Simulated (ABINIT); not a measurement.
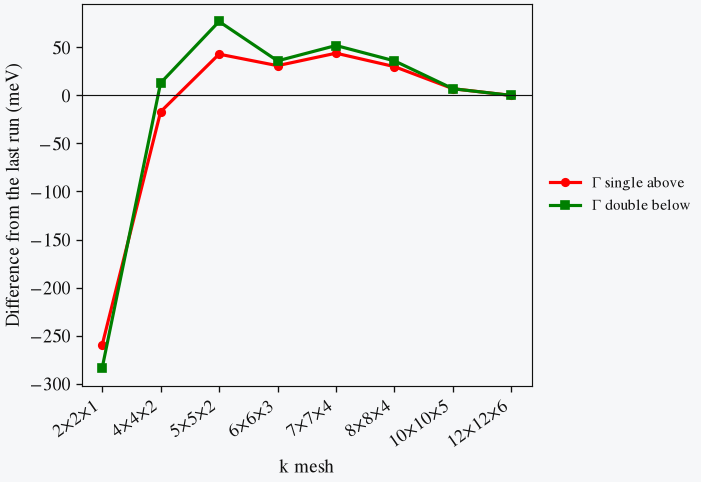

Levels of CdI2-type TiTe₂, space group P-3m1, 3 atoms in the cell (a = 3.777 Å, c = 6.498 Å (hexagonal axes)), a metal, as the k mesh is raised at fixed smearing. Each is counted from the Fermi level of its run and named by k point, degeneracy (spin aside) and its side in the last run. Method: LDA, JTH PAW LDA v2.0, no spin polarisation, no spin-orbit coupling, 408 eV cutoff, Fermi-Dirac smearing of 0.05 eV (ABINIT 10.8.3 (patched build)).

Q: How do these levels converge with the mesh?

A: They move together: their mean lies up to 272 meV from that of the last run, and each level follows the mean within 17 meV. So it is mostly the Fermi level that moves: it is fixed by counting states on the mesh. The last step, from 10×10×5 to 12×12×6, still moves them by up to 7 meV.

| k mesh | Γ single above (eV) | Γ double below (eV) |
| --- | --- | --- |
| 2×2×1 | 0.050 | −1.961 |
| 4×4×2 | 0.293 | −1.664 |
| 5×5×2 | 0.353 | −1.600 |
| 6×6×3 | 0.341 | −1.641 |
| 7×7×4 | 0.354 | −1.625 |
| 8×8×4 | 0.340 | −1.641 |
| 10×10×5 | 0.317 | −1.670 |
| 12×12×6 | 0.310 | −1.677 |

Spin-orbit coupling is left out, which matters for Te.

Cost: 8 timed runs behind this (LDA single point; inputs of 3 atoms) took 3 to 84 s of wall time each (median 21 s), on one thread of Arm Neoverse V1. Launch command: `abinit run.abi > log 2>&1`. The hosts were shared with other jobs.
